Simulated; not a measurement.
**Run report: Al12O, single-point calculation (part 1 of 4)**

System: Al12O (slab, 13 atoms in the cell).
Method: DFT PBE, scalar-relativistic, plane waves, PAW, spin-polarised.

The structure derives from an entry of the Crystallography Open Database. Figures and captions count atoms from 1; the log counts them from 0 in places.

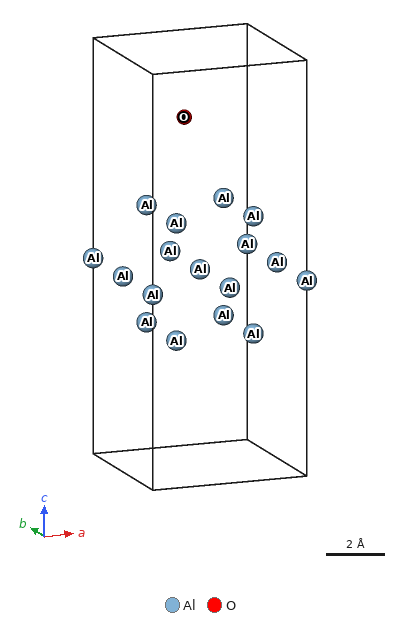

*The structure as given in the input (ball-and-stick view of the cell of the calculation, with the vacuum cut short, seen slightly off an axis).*

## Key numbers

```tsv
quantity	value
outcome	converged
electrons treated	42
free energy	−7008.5180 eV
work function, top face	6.57 eV
work function, bottom face	4.48 eV
Fermi energy	−1.512 eV
gap on the k-point mesh	none (metallic)
net moment of the cell	1.86 μB
integrated absolute moment	1.92 μB
work function (upper face)	6.57 eV
largest force (length of the vector)	0.330 eV/Å
hardware	4 threads of Arm Neoverse V1, 24 GiB of memory available, shared host
wall time	4.6 min (CPU time 18 min)
peak memory	1.5 GiB
```

Warnings of the run: no lower state was ruled out; the exchange-correlation potential is rough where the density is thin.

## Input
```yaml
crystal:
  lattice:
    - [5.7143028096, 0.0, 0.0]
    - [0.0, 5.7143028096, 0.0]
    - [0.0, 0.0, 21.1750228481]
  atoms:
    - { symbol: Al, position: [0.25, 0.25, 0.1889018033] }
    - { symbol: Al, position: [0.25, 0.75, 0.1889018033] }
    - { symbol: Al, position: [0.75, 0.25, 0.1889018033] }
    - { symbol: Al, position: [0.75, 0.75, 0.1889018033] }
    - { symbol: Al, position: [0.0, 0.0, 0.2873686073] }
    - { symbol: Al, position: [0.0, 0.5, 0.2873686073] }
    - { symbol: Al, position: [0.5, 0.0, 0.2873686073] }
    - { symbol: Al, position: [0.5, 0.5, 0.2873686073] }
    - { symbol: Al, position: [0.25, 0.25, 0.3860691394] }
    - { symbol: Al, position: [0.25, 0.75, 0.3860691394] }
    - { symbol: Al, position: [0.75, 0.25, 0.3860691394] }
    - { symbol: Al, position: [0.75, 0.75, 0.3860691394] }
    - { symbol: O, position: [0.3333333333, 0.3333333333, 0.5574975259], spin: 2.0 }
basis:
  ecutwfc: 420
kpoints:
  mp_grid: { grid: [5, 5, 1] }
hamiltonian:
  xc: pbe
scf:
  occupations: { method: gaussian, width: 0.1 }
output:
  forces: true
  eigenvalues: true
  populations: true
  write_density: true
  write_potential: true
  elf: true
  volumetric_format: npy
magnetization:
  spin_polarized: true
efield:
  axis: 3
  dipole_correction: true
  ramp_width: 0.04
```

Launched with:
```bash
dft run input.yaml --threads 4 --pin off --max-ram 12288MiB --backend cpu --events-out ev --progress --plain --runs-dir out
```

## Output
```
Engine: dft, aarch64-unknown-linux-gnu
Pseudopotentials: kind: paw
Pseudopotential: Al, paw, valence charge 3, recommended cutoff 420 eV (normal), Al.paw
Pseudopotential: O, paw, valence charge 6, recommended cutoff 420 eV (normal), O.paw
Functional definition: PBE
  parameter kappa = 0.804
  parameter beta = 0.06672455060314922
  exchange = pbe_x(kappa = kappa, mu = beta*pi^2/3)
  correlation = pbe_c(beta = beta)
Crystal: 13 atoms, lattice volume = 691.433 Å³
Basis set: ecut = 420 eV, 13611 PW (Γ), exchange–correlation on 80×80×288 points (8 copies of the dense FFT grid, shifted against one another)
Bands: 35, of which v1, the nominal top of the filled ones, is band 21 counted from 1 (20 counted from 0)
Symmetry: 2 space group operations
k-points: 9 of 25 (time reversal used)
Non-local potential: Al, projectors of the file, l = 0: 2, l = 1: 2, l = 2: 1
Non-local potential: O, projectors of the file, l = 0: 2, l = 1: 2, l = 2: 1
PAW form: soft (Blöchl's): semilocal exchange-correlation on the pseudo side does not see the compensation charge
PAW one-centre angular grid: Al, 110 points (default); XC on 64 Gauss nodes
PAW one-centre angular grid: O, 110 points (default); XC on 64 Gauss nodes
Starting moments: Σ|m| = 2 μB on 1 of 13 sites
Initial wavefunctions: pseudopotential atomic-orbital guess
Functional: x = pbe(κ = 0.804, μ = 0.2195149727645171), c = pbe(β = 0.06672455060314922)
```
